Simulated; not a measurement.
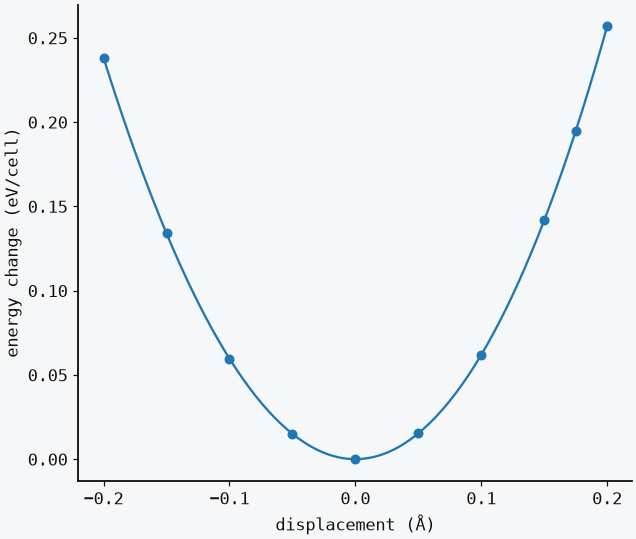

The figure shows the energy change against displacement for SiNi, space group P2_13 (No. 198).

Starting cell:
```xyz
8
Lattice="4.4680 0.0000 0.0000 0.0000 4.4680 0.0000 0.0000 0.0000 4.4680" Properties=species:S:1:pos:R:3 pbc="T T T"
Si    3.7820    3.7820    3.7820
Si    2.9200    0.6860    1.5480
Si    1.5480    2.9200    0.6860
Si    0.6860    1.5480    2.9200
Ni    0.6657    0.6657    0.6657
Ni    1.5683    3.8023    2.8997
Ni    2.8997    1.5683    3.8023
Ni    3.8023    2.8997    1.5683
```

Calculation: one atom of a crystal moved along a line, all else fixed, by plane-wave density functional theory with PAW datasets, free energies less that of the undisturbed cell, pressure positive in compression; scalar-relativistic. Level: PBEsol, no spin polarisation.

- wave cutoff: 420 eV
- k mesh: 10×10×10
- occupations: Gaussian
- smearing width: 0.15 eV
- k shift: (0, 0, 0) (mesh steps)
- start: relaxed
- moved atom: 1
- direction: (0.5774, 0.5774, 0.5774) (Cartesian unit vector)

From this curve and the settings, what does the calculation give for the force along the direction (sum over moved atoms) and pressure at the same points?

The force along the direction (sum over moved atoms) falls from 2.39 eV/Å at displacement −0.200 Å to −2.68 eV/Å at 0.200 Å, and changes sign near 0.000 Å. The pressure goes from 1.607 GPa at displacement −0.200 Å to 1.243 GPa at 0.200 Å, not monotonically, with a low of −0.012 GPa at 0.000 Å.

| displacement (Å) | force along the direction (sum over moved atoms) (eV/Å) | pressure (GPa) |
| --- | --- | --- |
| −0.200 | 2.39 | 1.607 |
| −0.150 | 1.78 | 0.938 |
| −0.100 | 1.19 | 0.445 |
| −0.050 | 0.60 | 0.128 |
| 0.000 | 0.00 | −0.012 |
| 0.050 | −0.61 | 0.026 |
| 0.100 | −1.26 | 0.245 |
| 0.150 | −1.94 | 0.649 |
| 0.175 | −2.30 | 0.922 |
| 0.200 | −2.68 | 1.243 |

Keep in mind: no spin polarisation, a magnetic state may lie lower.

Timing: 10 of the runs behind this (PBEsol single point; inputs of 8 atoms) took 14 to 42 s of wall time each (median 32 s), on 2 threads of Intel Xeon Platinum 8259CL (Skylake/Cascade Lake) or virtual AMD Turin (Zen 5). Launch command: `dft run input.yaml --threads 2 --pin off --max-ram 5120MiB --backend cpu --events-out ev --progress --plain --runs-dir out`. The hosts were shared, so the times are rough. The program was a development build.
